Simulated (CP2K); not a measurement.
**WS2: single-point calculation**

System: WS2 (P-6m2, 3 atoms in the cell).
Method: with the settings of its input (CP2K 2026.2).

The structure derives from a Materials Project entry. The run did not end well. The geometry comes from this level: r2scan-rvv10. It belongs to a series of runs on one base structure; here: ALPHA = 0.05.

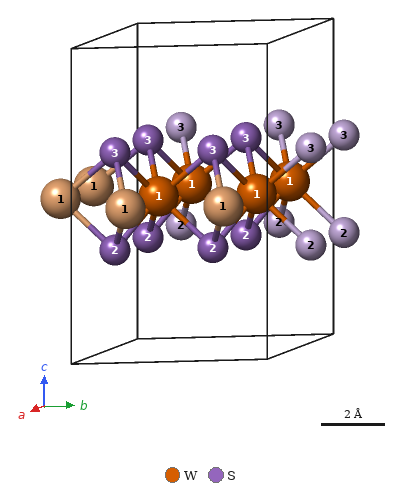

*The input geometry (ball-and-stick view of the 2 × 2 repeat of the cell, with the vacuum cut short, seen slightly off an axis; neighbours outside the cell are drawn fainter; atoms are numbered from 1 in the order of the input). An atom can appear more than once, as a periodic image.*

Near neighbours in the periodic cell (some may lie outside the picture): W has 6 S at 2.41 Å; S has 3 W at 2.41 Å.

**Input**
```
&GLOBAL
 PROJECT run
 RUN_TYPE ENERGY_FORCE
 PRINT_LEVEL LOW
&END GLOBAL
&FORCE_EVAL
 METHOD QS
 STRESS_TENSOR ANALYTICAL
 &DFT
  BASIS_SET_FILE_NAME BASIS_MOLOPT
  POTENTIAL_FILE_NAME GTH_POTENTIALS
  &QS
   EXTRAPOLATION USE_GUESS
  &END QS
  &MGRID
   CUTOFF 350
   REL_CUTOFF 50
  &END MGRID
  &XC
   &XC_FUNCTIONAL PBE
   &END XC_FUNCTIONAL
  &END XC
  &KPOINTS
   SCHEME MONKHORST-PACK 5 5 3
   SYMMETRY F
   FULL_GRID F
  &END KPOINTS
  &SCF
   ADDED_MOS 9
   EPS_SCF 1e-6
   MAX_SCF 80
   &DIAGONALIZATION
   &END DIAGONALIZATION
   &MIXING
    METHOD BROYDEN_MIXING
    ALPHA 0.05
   &END MIXING
   &SMEAR
    METHOD FERMI_DIRAC
    ELECTRONIC_TEMPERATURE [K] 232
   &END SMEAR
   &PRINT
    &ITERATION_INFO
    &END ITERATION_INFO
   &END PRINT
  &END SCF
  &PRINT
   &BAND_STRUCTURE
    FILE_NAME bands.bs
    ADDED_MOS 6
    &KPOINT_SET
     UNITS B_VECTOR
     SPECIAL_POINT 0.00000000 0.00000000 0.00000000
     NPOINTS 0
    &END KPOINT_SET
    &KPOINT_SET
     UNITS B_VECTOR
     SPECIAL_POINT 0.50000000 0.00000000 0.00000000
     NPOINTS 0
    &END KPOINT_SET
    &KPOINT_SET
     UNITS B_VECTOR
     SPECIAL_POINT 0.33333333 0.33333333 0.00000000
     NPOINTS 0
    &END KPOINT_SET
    &KPOINT_SET
     UNITS B_VECTOR
     SPECIAL_POINT 0.00000000 0.00000000 0.50000000
     NPOINTS 0
    &END KPOINT_SET
    &KPOINT_SET
     UNITS B_VECTOR
     SPECIAL_POINT 0.50000000 0.00000000 0.50000000
     NPOINTS 0
    &END KPOINT_SET
    &KPOINT_SET
     UNITS B_VECTOR
     SPECIAL_POINT 0.33333333 0.33333333 0.50000000
     NPOINTS 0
    &END KPOINT_SET
   &END BAND_STRUCTURE
  &END PRINT
 &END DFT
 &SUBSYS
  &CELL
   A 3.16971380 0.00000000 0.00000000
   B -1.58485690 2.74505268 0.00000000
   C -0.00000000 0.00000000 16.92633240
  &END CELL
  &COORD
   SCALED
   W 0.33333333 0.66666667 0.00000000
   S 0.66666667 0.33333333 0.90768500
   S 0.66666667 0.33333333 0.09231500
  &END COORD
  &KIND W
   BASIS_SET SZV-MOLOPT-SR-GTH
   POTENTIAL GTH-PBE
  &END KIND
  &KIND S
   BASIS_SET SZV-MOLOPT-SR-GTH
   POTENTIAL GTH-PBE
  &END KIND
 &END SUBSYS
 &PRINT
  &STRESS_TENSOR
  &END STRESS_TENSOR
  &FORCES
  &END FORCES
 &END PRINT
&END FORCE_EVAL
```

Machine: 2 threads of Arm Neoverse V2, 24 GiB of memory available, shared host.

Launch command:
```bash
cp2k.psmp -i run.inp
```

**The program's output**
```
nydx0t

 CP2K| version string:                                       CP2K version 2026.2
 CP2K|            -lib tblite libvori libbqb
 CP2K| Input file name                                                   run.inp

 GLOBAL| Force Environment number                                              1
 GLOBAL| Cholesky decomposition library                                ScaLAPACK
 GLOBAL| Direct generalized diagonalization requested                          F
 GLOBAL| Matrix multiplication library                                 ScaLAPACK

 GENERATE|  Preliminary Number of Bonds generated:                             0
 GENERATE|  Achieved consistency in connectivity generation.

 *******************************************************************************
 *******************************************************************************
 **                                                                           **
 **     #####                         ##              ##                      **
 **    ##   ##            ##          ##              ##                      **
 **   ##     ##                       ##            ######                    **
 **   ##     ##  ##   ##  ##   #####  ##  ##   ####   ##    #####    #####    **
 **   ##     ##  ##   ##  ##  ##      ## ##   ##      ##   ##   ##  ##   ##   **
 **   ##  ## ##  ##   ##  ##  ##      ####     ###    ##   ######   ######    **
 **    ##  ###   ##   ##  ##  ##      ## ##      ##   ##   ##       ##        **
 **     #######   #####   ##   #####  ##  ##  ####    ##    #####   ##        **
 **           ##                                                    ##        **
 **                                                                           **
 **                                                ... make the atoms dance   **
 **                                                                           **
 **                      J. Chem. Phys. 152, 194103 (2020)                    **
 **                                                                           **
 *******************************************************************************

 *** available. The full set of unoccupied MOs will be used. Use           ***
 *** 'ADDED_MOS -1' to always use all available MOs and to get rid of this ***
 *** warning.                                                              ***

 TOTAL NUMBERS AND MAXIMUM NUMBERS

  Total number of            - Atomic kinds:                                   2
                             - Atoms:                                          3
                             - Shell sets:                                     3
                             - Shells:                                         8
                             - Primitive Cartesian functions:                 14
                             - Cartesian basis functions:                     19
                             - Spherical basis functions:                     18

  Maximum angular momentum of- Orbital basis functions:                        2
                             - Local part of the GTH pseudopotential:          2
                             - Non-local part of the GTH pseudopotential:      4

 SCF PARAMETERS         Density guess:                                    ATOMIC
                        --------------------------------------------------------
                        max_scf:                                              80
                        max_scf_history:                                       0
                        max_diis:                                              4
                        --------------------------------------------------------
                        eps_scf:                                        1.00E-06
                        eps_scf_history:                                0.00E+00
                        eps_diis:                                       1.00E-01
                        eps_eigval:                                     1.00E-05
                        --------------------------------------------------------
                        level_shift [a.u.]:                             0.000000
                        added MOs                                         5    0
                        --------------------------------------------------------
                        Mixing method:                            BROYDEN_MIXING
                                                charge density mixing in g-space
                        --------------------------------------------------------
                        Smear method:                                FERMI_DIRAC
                        Electronic temperature [K]:                        232.0
                        Electronic temperature [a.u.]:                  7.35E-04
                        Accuracy threshold:                             1.00E-10
                        --------------------------------------------------------
                        No outer SCF

 Extrapolation method: initial_guess

 Number of electrons:                                                         26
 Number of occupied orbitals:                                                 13
 Number of molecular orbitals:                                                18

 Number of orbital functions:                                                 18
 Number of independent orbital functions:                                     18

 SCF WAVEFUNCTION OPTIMIZATION

  ------------------------------------------------------------------------------
     1 NoMix/Diag. 0.50E-01    0.1     1.10950143       -88.4949238719 -8.85E+01
     2 Broy./Diag. 0.50E-01    0.2     0.07140338       -87.6400386297  8.55E-01
     3 Broy./Diag. 0.50E-01    0.2     0.24413294       -87.8822341577 -2.42E-01
     4 Broy./Diag. 0.50E-01    0.2     0.02550644       -88.4100925081 -5.28E-01
     5 Broy./Diag. 0.50E-01    0.2     0.02568481       -88.4323987114 -2.23E-02
     6 Broy./Diag. 0.50E-01    0.2     0.02622311       -88.4072388184  2.52E-02
     7 Broy./Diag. 0.50E-01    0.2     0.00178079       -88.3541160590  5.31E-02
     8 Broy./Diag. 0.50E-01    0.2     0.00244768       -88.3566943222 -2.58E-03
     9 Broy./Diag. 0.50E-01    0.2     0.00041088       -88.3572873990 -5.93E-04
    10 Broy./Diag. 0.50E-01    0.2     0.00057429       -88.3556688574  1.62E-03
    11 Broy./Diag. 0.50E-01    0.2     0.00123776       -88.3528669674  2.80E-03
    12 Broy./Diag. 0.50E-01    0.2     0.00006146       -88.3513932606  1.47E-03
    13 Broy./Diag. 0.50E-01    0.2     0.00016790       -88.3507784482  6.15E-04
    14 Broy./Diag. 0.50E-01    0.2     0.00025854       -88.3502335418  5.45E-04
    15 Broy./Diag. 0.50E-01    0.2     0.00010065       -88.3497345483  4.99E-04
    16 Broy./Diag. 0.50E-01    0.2     0.00010312       -88.3491186773  6.16E-04
    17 Broy./Diag. 0.50E-01    0.2     0.00024636       -88.3489066910  2.12E-04
    18 Broy./Diag. 0.50E-01    0.2     0.00007074       -88.3490038999 -9.72E-05
    19 Broy./Diag. 0.50E-01    0.2     0.00010650       -88.3491605144 -1.57E-04
    20 Broy./Diag. 0.50E-01    0.2     0.00015826       -88.3492307604 -7.02E-05
    21 Broy./Diag. 0.50E-01    0.2     0.00012166       -88.3491994083  3.14E-05
    22 Broy./Diag. 0.50E-01    0.2     0.00005169       -88.3493481749 -1.49E-04
    23 Broy./Diag. 0.50E-01    0.2     0.00004257       -88.3494989857 -1.51E-04
    24 Broy./Diag. 0.50E-01    0.2     0.00014883       -88.3491085096  3.90E-04
    25 Broy./Diag. 0.50E-01    0.2     0.00002692       -88.3487675282  3.41E-04
    26 Broy./Diag. 0.50E-01    0.2     0.00014964       -88.3483491008  4.18E-04
    27 Broy./Diag. 0.50E-01    0.2     0.00010479       -88.3481389971  2.10E-04
    28 Broy./Diag. 0.50E-01    0.2     0.00005152       -88.3476087581  5.30E-04
    29 Broy./Diag. 0.50E-01    0.2     0.00007392       -88.3471961609  4.13E-04
    30 Broy./Diag. 0.50E-01    0.2     0.00014389       -88.3472682015 -7.20E-05
    31 Broy./Diag. 0.50E-01    0.2     0.00004859       -88.3474209455 -1.53E-04
    32 Broy./Diag. 0.50E-01    0.2     0.00013531       -88.3477210499 -3.00E-04
    33 Broy./Diag. 0.50E-01    0.2     0.00011197       -88.3477851965 -6.41E-05
    34 Broy./Diag. 0.50E-01    0.2     0.00005736       -88.3479558536 -1.71E-04
    35 Broy./Diag. 0.50E-01    0.2     0.00002021       -88.3481077285 -1.52E-04
    36 Broy./Diag. 0.50E-01    0.2     0.00006333       -88.3481583868 -5.07E-05
    37 Broy./Diag. 0.50E-01    0.2     0.00005124       -88.3480921892  6.62E-05
    38 Broy./Diag. 0.50E-01    0.2     0.00002249       -88.3478316057  2.61E-04
    39 Broy./Diag. 0.50E-01    0.2     0.00006828       -88.3475617975  2.70E-04
    40 Broy./Diag. 0.50E-01    0.2     0.00003541       -88.3474508578  1.11E-04
    41 Broy./Diag. 0.50E-01    0.2     0.00002668       -88.3472831341  1.68E-04
    42 Broy./Diag. 0.50E-01    0.2     0.00005077       -88.3471793951  1.04E-04
    43 Broy./Diag. 0.50E-01    0.2     0.00003732       -88.3470660351  1.13E-04
    44 Broy./Diag. 0.50E-01    0.2     0.00002952       -88.3472267324 -1.61E-04
    45 Broy./Diag. 0.50E-01    0.2     0.00001435       -88.3473605697 -1.34E-04
    46 Broy./Diag. 0.50E-01    0.2     0.00007466       -88.3474974845 -1.37E-04
    47 Broy./Diag. 0.50E-01    0.2     0.00002193       -88.3475079343 -1.04E-05
    48 Broy./Diag. 0.50E-01    0.2     0.00004763       -88.3475462762 -3.83E-05
    49 Broy./Diag. 0.50E-01    0.2     0.00003433       -88.3476001889 -5.39E-05
    50 Broy./Diag. 0.50E-01    0.2     0.00002375       -88.3474060805  1.94E-04
    51 Broy./Diag. 0.50E-01    0.2     0.00002264       -88.3471742358  2.32E-04
    52 Broy./Diag. 0.50E-01    0.2     0.00006219       -88.3469301845  2.44E-04
    53 Broy./Diag. 0.50E-01    0.2     0.00003005       -88.3468340807  9.61E-05
    54 Broy./Diag. 0.50E-01    0.2     0.00004182       -88.3467410139  9.31E-05
    55 Broy./Diag. 0.50E-01    0.2     0.00003633       -88.3466149965  1.26E-04
    56 Broy./Diag. 0.50E-01    0.2     0.00002314       -88.3465994075  1.56E-05
    57 Broy./Diag. 0.50E-01    0.2     0.00001780       -88.3466711688 -7.18E-05
    58 Broy./Diag. 0.50E-01    0.2     0.00002237       -88.3467584046 -8.72E-05
    59 Broy./Diag. 0.50E-01    0.2     0.00002371       -88.3468433752 -8.50E-05
    60 Broy./Diag. 0.50E-01    0.2     0.00001598       -88.3468668123 -2.34E-05
    61 Broy./Diag. 0.50E-01    0.2     0.00001994       -88.3468637192  3.09E-06
    62 Broy./Diag. 0.50E-01    0.2     0.00001213       -88.3468760111 -1.23E-05
    63 Broy./Diag. 0.50E-01    0.2     0.00001128       -88.3468338095  4.22E-05
    64 Broy./Diag. 0.50E-01    0.2     0.00001166       -88.3467756355  5.82E-05
    65 Broy./Diag. 0.50E-01    0.2     0.00001379       -88.3467044309  7.12E-05
    66 Broy./Diag. 0.50E-01    0.2     0.00001189       -88.3466586282  4.58E-05
    67 Broy./Diag. 0.50E-01    0.2     0.00000342       -88.3466517774  6.85E-06
    68 Broy./Diag. 0.50E-01    0.2     0.00001846       -88.3466458284  5.95E-06
    69 Broy./Diag. 0.50E-01    0.2     0.00000713       -88.3466300801  1.57E-05
    70 Broy./Diag. 0.50E-01    0.2     0.00000746       -88.3466647858 -3.47E-05
    71 Broy./Diag. 0.50E-01    0.2     0.00001082       -88.3467073718 -4.26E-05
    72 Broy./Diag. 0.50E-01    0.2     0.00001414       -88.3467373064 -2.99E-05
    73 Broy./Diag. 0.50E-01    0.2     0.00000693       -88.3467358520  1.45E-06
    74 Broy./Diag. 0.50E-01    0.2     0.00001885       -88.3467017504  3.41E-05
    75 Broy./Diag. 0.50E-01    0.2     0.00001006       -88.3467008757  8.75E-07
    76 Broy./Diag. 0.50E-01    0.2     0.00001423       -88.3466286937  7.22E-05
    77 Broy./Diag. 0.50E-01    0.2     0.00000653       -88.3465718412  5.69E-05
    78 Broy./Diag. 0.50E-01    0.2     0.00001595       -88.3465264562  4.54E-05
    79 Broy./Diag. 0.50E-01    0.2     0.00000625       -88.3465007198  2.57E-05
    80 Broy./Diag. 0.50E-01    0.2     0.00000289       -88.3465021820 -1.46E-06

  Leaving inner SCF loop after reaching    80 steps.

  Electronic density on regular grids:        -25.9999999984        0.0000000016
  Core density on regular grids:               25.9999999974       -0.0000000026
  Total charge density on r-space grids:       -0.0000000010
  Total charge density g-space grids:          -0.0000000010

  Overlap energy of the core charge distribution:               0.00000000331154
  Self energy of the core charge distribution:               -150.74906861990314
  Core Hamiltonian energy:                                     35.95893754380426
  Hartree energy:                                              39.18371641262618
  Exchange-correlation energy:                                -12.74008752179557
  Electronic entropic energy:                                  -0.00000000000000
  Fermi energy:                                                 0.12511086499971

  Total energy:                                               -88.34650218195674
  Total energy (extrapolated to T->0):                        -88.34650218195674

 *******************************************************************************
 *   ___                                                                       *
 *  /   \                                                                      *
 * [ABORT]                                                                     *
 *  \___/     SCF run NOT converged. To continue the calculation regardless,   *
 *    |             please set the keyword IGNORE_CONVERGENCE_FAILURE.         *
 *  O/|                                                                        *
 * /| |                                                                        *
 *******************************************************************************

 ===== Routine Calling Stack =====

            4 scf_env_do_scf
            3 qs_energies
            2 qs_forces
            1 CP2K

Program received signal SIGABRT: Process abort signal.

Backtrace for this error:
#0  0x5e7226c0f957 in ???
#1  0x5e72474c4cac in __pthread_kill_implementation
#2  0x5e724746bfb7 in raise
#3  0x5e7247455d37 in abort
#4  0x5e72272e2d83 in ???
#5  0x5e72272e4297 in ???
#6  0x5e72281b99ab in ???
#7  0x5e72281c3c7b in ???
#8  0x5e722803555b in ???
#9  0x5e7226ec4d13 in ???
#10  0x5e7226cba0cf in ???
#11  0x5e722759745f in ???
#12  0x5e7227599d0b in ???
#13  0x5e7226cb0db3 in ???
#14  0x5e7226caef13 in ???
#15  0x5e7247456573 in __libc_start_call_main
#16  0x5e7247456657 in __libc_start_main_impl
#17  0x5e7226caf06f in ???
#18  0xffffffffffffffff in ???
```

**What the run reported**

- outcome: not converged
- space group (tolerance 0.01 Å): P-6m2 (187)
- wall time: 16 s (CPU time 30 s)
- peak memory: 0.28 GiB

Settings chosen away from the usual ones: ALPHA = 0.05. The run did not converge. Its last values are not results.
